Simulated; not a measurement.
```
Br Be
1.0
     5.64681    0.00000    0.00000
     0.00000   10.55038    0.00000
     0.00000    0.00000    5.62045
Br Be
8 4
Direct
  0.21420 0.11501 0.50000
  0.71420 0.61501 0.00000
  0.28580 0.38499 0.00000
  0.78580 0.88499 0.50000
  0.21420 0.88499 0.00000
  0.71420 0.38499 0.50000
  0.78580 0.11501 0.00000
  0.28580 0.61501 0.50000
  0.00000 0.00000 0.75000
  0.50000 0.50000 0.25000
  0.00000 0.00000 0.25000
  0.50000 0.50000 0.75000
```

Space group Ibam; not relaxed (largest force 0.3 eV/Å).

The calculation used DFT, PAW plane waves, r2SCAN.

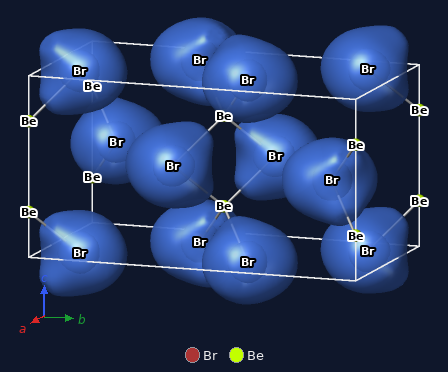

BeBr₂. Isosurface of the ELF at 0.7 (blue), seen slightly off an axis. Core shells are left out. Sticks mark near contacts.

**Where are the electrons localised?**

At this value the surface marks out eight regions wrapped around Br (the valence shell of each), counted in one cell of 12 atoms. Regions shared between cells count once. Profiles from the grid: Be–Br (2.22 Å): the ELF is about 0.90 at the midpoint.

The run behind this (6 atoms in its input) took 1.8 min of wall time on one thread (processor not recorded). The program was a development build.
